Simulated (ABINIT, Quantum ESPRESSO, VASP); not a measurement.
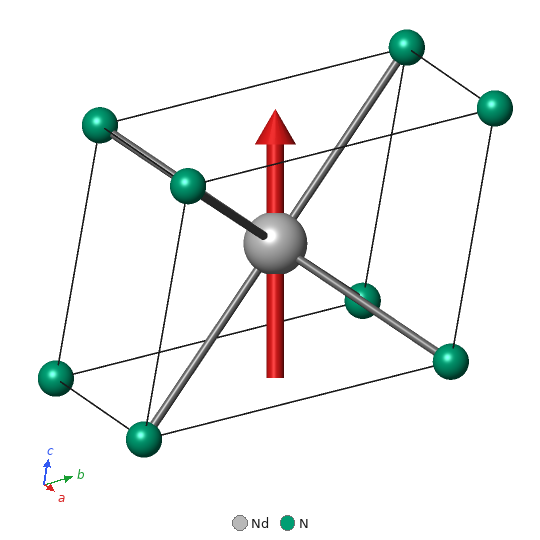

NdN, rock salt (NaCl type), space group Fm-3m (No. 225), a = 5.132 Å, b = 5.132 Å, c = 5.132 Å, α = 90.00°, β = 90.00°, γ = 90.00°. The run's cell of 2 atoms, with the site moments from ABINIT (JTH PAW PBE v2.0) as arrows (above 0.25 μB; red up, blue down). The cell is a structure as deposited in the Crystallography Open Database.

One fixed geometry in three programs or potential sets. Alike in all runs: functional PBE; k mesh 9 × 9 × 9 on the run's cell of 2 atoms; occupations fermi-dirac, width 0.05 eV; collinear spin, ferromagnetic start; no spin-orbit coupling. All runs are metallic.

| program | pressure (GPa) | net moment (μB per cell of 2) |
| --- | --- | --- |
| ABINIT (JTH PAW PBE v2.0) | -2.2 | 2.98 |
| VASP (PBE potentials, release 64 Nd, N) | -2.4 | 2.99 |
| Quantum ESPRESSO (SSSP 1.3 efficiency) | ? | ? |

> Estimate the row of Quantum ESPRESSO (SSSP 1.3 efficiency).

A pressure of -2.6 GPa and a moment of 2.99 μB. The other rows span -2.4 to -2.2 GPa and 2.98 to 2.99 μB.

> Is this cell larger or smaller than the equilibrium cell of this functional?

Larger: all pressures given are negative (-2.6 to -2.2 GPa), so its volume would shrink.

Plane-wave pressures hold the error of each finite cutoff. One further run, far from the rest for reasons not traced, is left out. Each run keeps the magnetic state that it reached from a ferromagnetic start.

Caveat: semilocal functionals without U treat localised f shells poorly, and where the shell is open runs can settle in different occupations.

Wall-clock times with 2 atoms in the input: PBE single point in Quantum ESPRESSO, 2.3 min on one thread of Intel Xeon Platinum 8488C (Sapphire Rapids). The times give a sense of scale. The hosts were shared with other jobs, which can slow a run. The version of Quantum ESPRESSO was 7.5.
